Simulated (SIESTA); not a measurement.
# MgSe: 7 runs along one coordinate

System: MgSe (2 atoms in the cell).
Method: Kohn-Sham DFT of a periodic cell, LDA, PseudoDojo 0.4 standard, converted to PSML, no spin polarisation (SIESTA 5.4.2).

The 7 runs differ only in the geometry, by an even scaling of the cell at fixed fractional positions. The structure derives from an entry of the Crystallography Open Database.

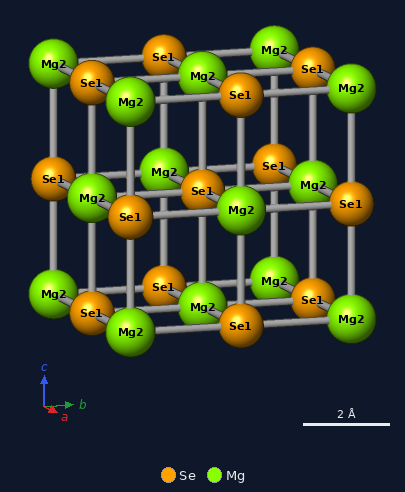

Figure 1. The structure of run 4 (ball-and-stick view of the cell 4 times as large as that of the calculation, set on its symmetry axes, seen slightly off an axis; atoms are numbered from 1 in the order of the input). An atom can appear more than once, as a periodic image.

### Input of run 4
```
SystemName                      MgSe
SystemLabel                     MgSe
NumberOfSpecies                 2
NumberOfAtoms                   2
%block ChemicalSpeciesLabel
  1  34 Se
  2  12 Mg
%endblock ChemicalSpeciesLabel

LatticeConstant                 1.0 Ang
%block LatticeVectors
     0.0000000000     2.7255000000     2.7255000000
     2.7255000000     0.0000000000     2.7255000000
     2.7255000000     2.7255000000     0.0000000000
%endblock LatticeVectors
AtomicCoordinatesFormat         Fractional
%block AtomicCoordinatesAndAtomicSpecies
     0.5000000000     0.5000000000     0.5000000000  1  Se
     0.0000000000     0.0000000000     0.0000000000  2  Mg
%endblock AtomicCoordinatesAndAtomicSpecies

%block kgrid.MonkhorstPack
    8   0   0  0.0
    0   8   0  0.0
    0   0   8  0.0
%endblock kgrid.MonkhorstPack
XC.Functional                   LDA
XC.Authors                      PW92
PAO.BasisSize                   DZP
PAO.EnergyShift                 0.003 Ry
Mesh.Cutoff                     800 Ry
OccupationFunction              FD
ElectronicTemperature           0.05 eV
MaxSCFIterations                120
SCF.MustConverge                false
SCF.Mixer.Method                Pulay
SCF.Mixer.Weight                0.25
SCF.Mixer.History               8
SCF.DM.Tolerance                5.0e-05
SCF.H.Tolerance                 1.0e-03 eV
WriteForces                     true
Charge.Mulliken                 end
%block PAO.Basis
  Se 4
  n=4 0 2
    5.129 0.000
  n=4 1 2
    6.695 0.000
  n=3 2 2
    2.657 0.000
  n=4 2 1
    6.695
  Mg 4
  n=2 0 2
    2.614 0.000
  n=3 0 2
    8.196 0.000
  n=2 1 2
    2.949 0.000
  n=3 1 1
    8.196
%endblock PAO.Basis
```

Command:
```bash
siesta MgSe.fdf > MgSe.out 2>&1
```

Run 2 differs from it as follows:
```diff
-     0.0000000000     2.7255000000     2.7255000000
-     2.7255000000     0.0000000000     2.7255000000
-     2.7255000000     2.7255000000     0.0000000000
+     0.0000000000     2.6886644034     2.6886644034
+     2.6886644034     0.0000000000     2.6886644034
+     2.6886644034     2.6886644034     0.0000000000
```

### Results, with one run withheld

```tsv
run	volume per atom (Å³)	free energy per atom, from the lowest run given (meV)	pressure (GPa)	gap on the mesh (eV)
1	19.031	17.49	4.83	1.85
2	19.436	?	?	?
3	19.841	1.88	1.40	1.79
4	20.246	0.00	0.06	1.76
5	20.651	1.69	−1.30	1.74
6	21.056	6.51	−2.50	1.71
7	21.461	14.16	−3.57	1.68
```

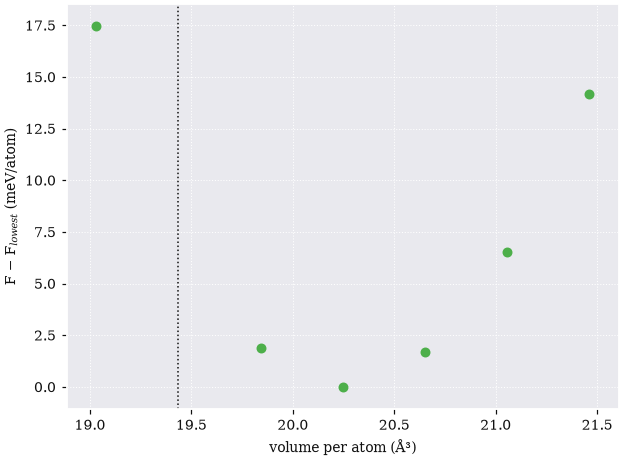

Figure 2. Free energy per atom of the runs given; the dotted line marks run 2.

Estimate the energy of run 2 from the others.

A cubic polynomial in V^(−2/3) (the Birch–Murnaghan form), fitted to the 6 runs given, misses them by at most 0.03 meV per atom. With x = V^(−2/3) − 0.13414 Å⁻², it reads F = 0.14537 − 501.17 x + 5.4034e+05 x² − 24613 x³ (meV per atom). At run 2 it gives 7.55 meV per atom, and the run itself gives 7.60. The slope of the fit gives a pressure −dF/dV of 3.06 GPa there, and the run prints 3.09 GPa. The fit has its minimum at 20.249 Å³ per atom, where V d²F/dV² gives 68.8 GPa: the bulk modulus at this level, since symmetry fixes the shape and the positions. The gap on the mesh goes, without turning, from 1.85 eV in run 1 to 1.68 eV in run 7; run 2 has 1.82 eV. These are gaps of this functional on this mesh, which can miss the band edges; they aren't the measured gap.

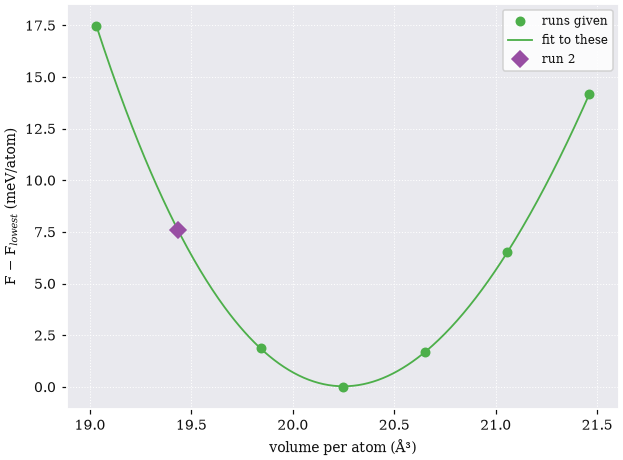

Figure 3. The fit and the withheld run.

### Some lines of the output (run 2)
```
[...]
outcell: Cell volume (Ang**3)        :     38.8723
stepf: Fermi-Dirac step function
siesta: Etot    =     -4911.934969
siesta: FreeEng =     -4911.934969
        iscf     Eharris(eV)        E_KS(eV)     FreeEng(eV)     dDmax    Ef(eV) dHmax(eV)
siesta: E_KS(eV) =            -4912.2353
siesta: E_KS - E_eggbox =     -4912.2353
siesta: Etot    =     -4912.235278
siesta: FreeEng =     -4912.235278
siesta:         Fermi =      -4.517592
siesta: Cell volume =         38.872260 Ang**3
    Orbital volume contribution        =           1.714746 eV
```

Notes: Points of doubt noted for this run: mulliken charges of long orbitals. With a small basis of atomic orbitals these values can differ much from converged plane-wave results.

Run times: 7 timed runs behind this (LDA single point; inputs of 2 atoms) took 17 to 21 s of wall time each (median 18 s), on one thread of Intel Xeon 6975P-C (Granite Rapids). The hosts were shared, so the times are rough.
